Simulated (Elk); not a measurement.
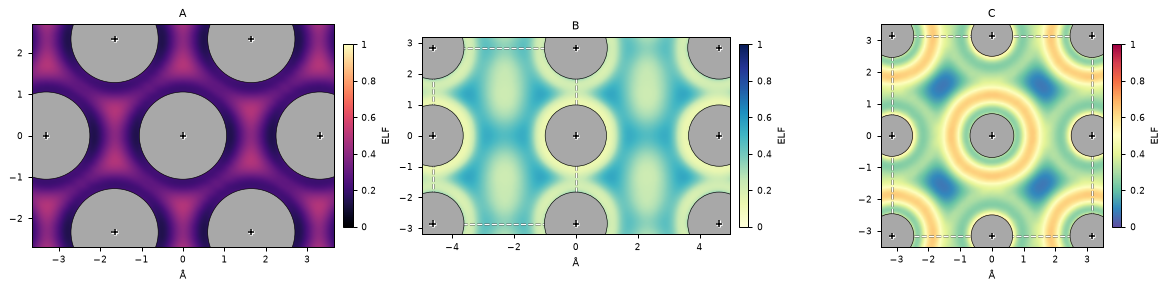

The electron localisation function of 3 systems, each on a plane through atoms (crosses mark nuclei in the plane; grey discs cover the cores).

Theory: Elk 11.2.3 (patched build), Kohn-Sham DFT of a periodic cell, PBEsol, APW+lo converged.

System 1: Ta, the (101̄) plane of the conventional cell. Space group Im-3m.

```yaml
crystal:
  lattice:
    - [3.30256, 0.00000, 0.00000]
    - [0.00000, 3.30256, 0.00000]
    - [0.00000, 0.00000, 3.30256]
  atoms:
    - { symbol: Ta, position: [0.00000, 0.00000, 0.00000] }
    - { symbol: Ta, position: [0.50000, 0.50000, 0.50000] }
```

System 2: TiNb, the (101) plane of the conventional cell. Space group Cmmm; a structure from a database of computed crystals, not necessarily the ambient phase.

System 3: SnTe, the (001) plane of the conventional cell. Space group Fm-3m.

```yaml
crystal:
  lattice:
    - [6.30170, 0.00000, 0.00000]
    - [0.00000, 6.30170, 0.00000]
    - [0.00000, 0.00000, 6.30170]
  atoms:
    - { symbol: Te, position: [0.50000, 0.00000, 0.00000] }
    - { symbol: Te, position: [0.00000, 0.50000, 0.00000] }
    - { symbol: Te, position: [0.00000, 0.00000, 0.50000] }
    - { symbol: Te, position: [0.50000, 0.50000, 0.50000] }
    - { symbol: Sn, position: [0.00000, 0.00000, 0.00000] }
    - { symbol: Sn, position: [0.50000, 0.50000, 0.00000] }
    - { symbol: Sn, position: [0.50000, 0.00000, 0.50000] }
    - { symbol: Sn, position: [0.00000, 0.50000, 0.50000] }
```

Match each panel to its system.

Answer. Panel A is system 1, Ta: the plane holds Ta. Ta–Ta (2.86 Å): the ELF is about 0.30 at the midpoint: no localised pair shows between them. Panel B is system 2, TiNb: the plane holds Nb and Ti. Ti–Nb (2.84 Å): the ELF is about 0.25 at the midpoint; no localised pair shows between them. Panel C is system 3, SnTe: the plane holds Te and Sn. Sn–Te (3.15 Å): the ELF peaks at about 0.65 in the valence shell of Te, 1.3 Å from its nucleus, and drops to about 0.25 between the two atoms.

Run times: 3 timed runs behind this (PBEsol single point) took 22 s to 3.5 min of wall time each, on 2 threads of Arm Neoverse V1 or Arm Neoverse V2. Launch command: `OMP_NUM_THREADS=2 elk`. The hosts were shared, so the times are rough.
